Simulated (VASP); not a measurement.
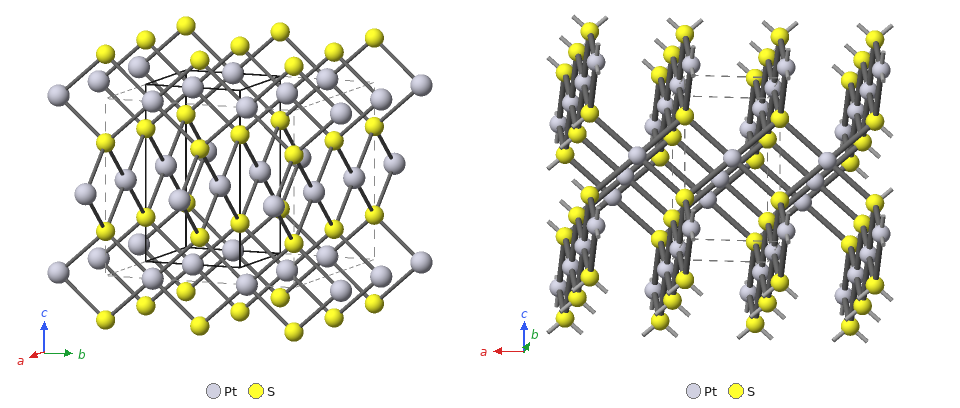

Left: the structure. Right: its underlying net. Nodes are coloured by element. Short stubs are edges that leave the cut-out.

PtS (space group P4_2/mmc, No. 131): a cell listed in the Materials Project, as set up for an electronic-structure calculation.

Bonds are taken as Pt–S below 2.6 Å. Simplification: prune 0- and 1-connected atoms, fold 2-connected ones into links.

The result is a binodal (4,4)-connected, three-periodic net: S is a 4-connected node; Pt is a 4-connected node, in the ratio 1:1. It is the pts net, known from cooperite, PtS. It is a single net, without interpenetration.

```csv
node,links,point symbol,coordination sequence
S,4,4^2.8^4,4 10 24 42 64
Pt,4,4^2.8^4,4 10 24 42 64
```

The PBE single point behind this (4 atoms in its input) took 56 s of wall time on one MPI rank of Intel Xeon Platinum 8488C (Sapphire Rapids). The command was `mpirun -np 1 vasp_std > vasp.out`. The host was shared with other jobs.
